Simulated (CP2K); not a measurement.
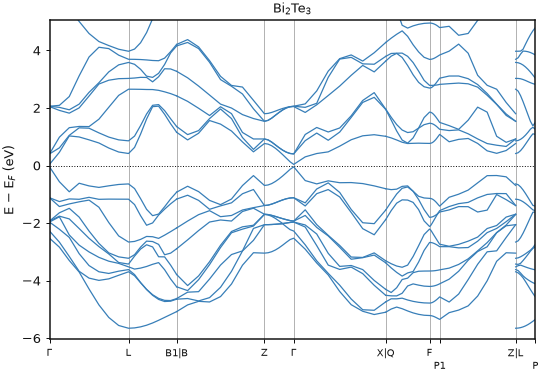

Band structure of Bi₂Te₃, space group R-3m (No. 166), 5 atoms in the primitive cell (a = 4.386 Å, c = 30.497 Å (hexagonal axes)). Level of theory: rev-vdW-DF2, POTENTIAL_UZH Bi GTH-PBE-q5, Te GTH-PBE-q6; DZVP-MOLOPT-PBE-GTH basis, no spin polarisation, no spin-orbit coupling, 7×7×7 k mesh, Fermi-Dirac smearing of 0.05 eV; code CP2K 2026.2. Energies are counted from the Fermi level.

The bands leave a gap. The gap along this path is 0.08 eV and direct: both edges lie at Γ. It is not wide against the smearing used. The top valence level at Γ is a single band, not degenerate (spin aside). The top valence band spans 1.7 eV and the lowest conduction band 2.0 eV. The direct gaps are 0.08 eV at Γ, 1.06 eV at L and 1.91 eV at F.

The potentials were made for another functional. The basis of atomic orbitals isn't converged, which shifts gaps and empty levels. Spin-orbit coupling is left out, which matters for Bi and Te. With spin-orbit coupling the bands at Γ invert, which makes this a topological insulator. In reduced coordinates of the cell that was run, L is (0, −0.5, 0), B1 is (−0.354, −0.323, 0.177), B is (−0.323, −0.323, −0.177), Z is (0, 0, −0.5), X is (−0.339, −0.339, 0.339), Q is (−0.339, −0.323, 0), F is (−0.5, 0, 0), P1 is (−0.484, 0, −0.177) and P is (0, −0.484, −0.339).

Cost: the rev-vdW-DF2 band structure behind this (5 atoms in its input) took 24 s on 4 MPI ranks of Arm Neoverse V1. Launch command: `OMP_NUM_THREADS=1 mpirun -n 4 cp2k.psmp -i bi2te3_bands.inp -o bi2te3_bands.out`. The host was shared with other jobs.
